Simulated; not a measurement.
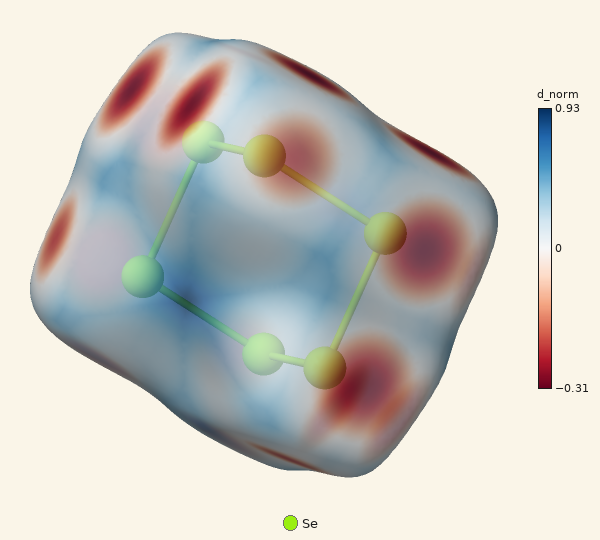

Hirshfeld surface computed for the Se6 molecule in Se (R-3, No. 148), coloured by d_norm.

The surface is where the fragment's share of the procrystal density (the sum of the densities of spherically averaged neutral Hartree-Fock atoms) equals one half. d_i and d_e are the distances from the surface to the nearest nucleus inside and outside; d_norm adds both, each measured against its van der Waals radius (Alvarez: Se 1.82 Å), so red marks contacts shorter than the sum of radii, white equal and blue longer.

Origin of the cell: the end point of a relaxation with DFT PBE+D3(BJ), scalar-relativistic, plane waves, PAW.

```
Se
1.0
    10.85476    0.00000    0.00000
    -5.42738    9.40050    0.00000
     0.00000    0.00000    4.44067
Se
18
Direct
  0.96048 0.78615 0.87039
  0.15900 0.70619 0.53706
  0.88052 0.50767 0.20372
  0.70619 0.54719 0.46294
  0.50767 0.62715 0.79628
  0.78615 0.82567 0.12961
  0.62715 0.11948 0.20372
  0.82567 0.03952 0.87039
  0.54719 0.84100 0.53706
  0.37285 0.88052 0.79628
  0.17433 0.96048 0.12961
  0.45281 0.15900 0.46294
  0.29381 0.45281 0.53706
  0.49233 0.37285 0.20372
  0.21385 0.17433 0.87039
  0.03952 0.21385 0.12961
  0.84100 0.29381 0.46294
  0.11948 0.49233 0.79628
```

> Which contact with the surroundings is the closest relative to the atoms' sizes?

Se···Se at 3.08 Å, 84 % of the sum of the van der Waals radii.

> How is the surface shared among contacts (both directions of a pair summed)?

Se···Se 100 %.

> Give the size and shape of the surface.

It encloses about 144 Å³, has an area of about 148 Å² and a globularity of 0.90 (1 for a sphere).

Run time: the PBE+D3(BJ) cell relaxation behind this (6 atoms in its input) took 2.8 min of wall time on 2 threads (processor not recorded). The program was a development build.
